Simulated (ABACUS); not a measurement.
# Energy of InTe along an even scaling of the cell

System: InTe (Fm-3m, 2 atoms in the cell).
Method: Kohn-Sham DFT of a periodic cell, PBEsol, PseudoDojo NC SR 0.4.1 PBEsol standard, no spin polarisation (ABACUS 3.10.1).

The 7 runs differ only in the geometry, by an even scaling of the cell at fixed fractional positions. The structure derives from an entry of the Crystallography Open Database.

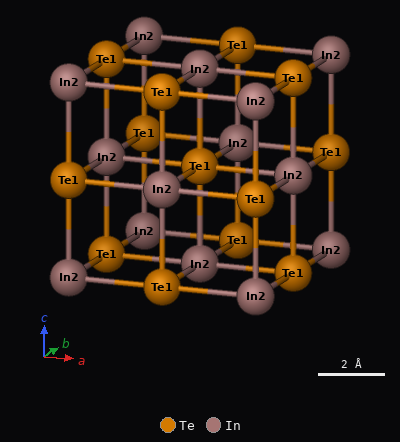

Figure 1. The structure of run 4 (ball-and-stick view of the cell 4 times as large as that of the calculation, set on its symmetry axes, seen slightly off an axis; atoms are numbered from 1 in the order of the input). An atom can appear more than once, as a periodic image.

### Input of run 4
```
INPUT_PARAMETERS
suffix              InTe
calculation         scf
basis_type          pw
pseudo_dir          ./
symmetry            1
dft_functional      pbesol
ecutwfc             83
pseudo_rcut         7
nspin               1
nbands              19
ks_solver           dav
smearing_method     fd
smearing_sigma      0.00367493
scf_thr             1e-08
scf_nmax            100
mixing_type         broyden
mixing_beta         0.7
cal_force           1
cal_stress          1
kpar                4
```

### File STRU of run 4
```
ATOMIC_SPECIES
Te 127.6000 Te.upf
In 114.8180 In.upf

LATTICE_CONSTANT
1.8897261246

LATTICE_VECTORS
0.0000000000 3.0800000000 3.0800000000
3.0800000000 0.0000000000 3.0800000000
3.0800000000 3.0800000000 0.0000000000

ATOMIC_POSITIONS
Direct

Te
0.0
1
0.5000000000 0.5000000000 0.5000000000 1 1 1

In
0.0
1
0.0000000000 0.0000000000 0.0000000000 1 1 1
```

### File KPT of run 4
```
K_POINTS
0
Gamma
8 8 8 0 0 0
```

Command:
```bash
OMP_NUM_THREADS=1 mpirun -np 4 abacus > log
```

Run 2 differs from it as follows:
```diff
-0.0000000000 3.0800000000 3.0800000000
-3.0800000000 0.0000000000 3.0800000000
-3.0800000000 3.0800000000 0.0000000000
+0.0000000000 3.0383732756 3.0383732756
+3.0383732756 0.0000000000 3.0383732756
+3.0383732756 3.0383732756 0.0000000000
```

### Results, with one run withheld

```csv
run,volume per atom (Å³),"free energy per atom, from the lowest run given (meV)",pressure (GPa)
1,27.465,20.67,3.75
2,28.049,?,?
3,28.634,2.67,1.24
4,29.218,0.00,0.20
5,29.802,0.90,−0.72
6,30.387,4.98,−1.54
7,30.971,11.90,−2.28
```

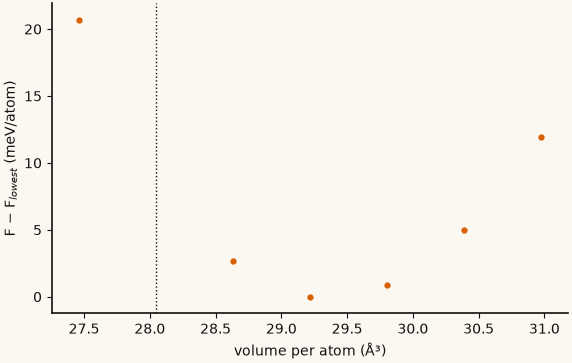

Figure 2. Free energy per atom of the runs given; the dotted line marks run 2.

Fit the runs given and predict run 2.

A cubic polynomial in V^(−2/3) (the Birch–Murnaghan form), fitted to the 6 runs given, misses them by at most 0.01 meV per atom. With x = V^(−2/3) − 0.10504 Å⁻², it reads F = −0.097337 − 89.188 x + 8.9492e+05 x² + 4.139e+06 x³ (meV per atom). At run 2 it gives 9.40 meV per atom, and the run itself gives 9.38. The slope of the fit gives a pressure −dF/dV of 2.44 GPa there, and the run prints 2.42 GPa. The fit has its minimum at 29.353 Å³ per atom, where V d²F/dV² gives 48 GPa: the bulk modulus at this level, since symmetry fixes the shape and the positions.

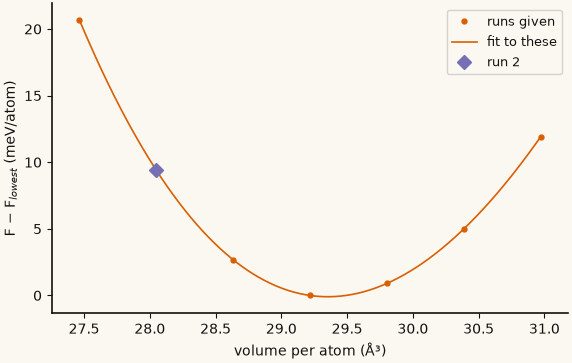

Figure 3. The fit and the withheld run.

### Some lines of the output (run 2)
```
[...]
                          Volume (Bohr^3) = 378.573
                             Volume (A^3) = 56.0987
 E_Fermi        0.7985649905         10.8650340947
 E_Fermi        0.7951603529         10.8187116237
 E_Fermi        0.7949851995         10.8163285394
 E_Fermi        0.7949299369         10.8155766520
 E_Fermi        0.7950001194         10.8165315345
 E_KS(sigma->0) -341.9940529614      -4653.0678023890
 E_Fermi        0.7950202704         10.8168057028
 final etot is -4653.0729923 eV
 EFERMI = 10.816805703 eV
 TOTAL-PRESSURE: 24.179811 KBAR
 !FINAL_ETOT_IS -4653.0729922618047567 eV
```

Timing: 7 timed runs behind this (PBEsol equation of state; inputs of 2 atoms) took 9.7 to 15 s of wall time each (median 11 s), on 4 MPI ranks of Intel Xeon Platinum 8375C (Ice Lake). The hosts were shared, so the times are rough.
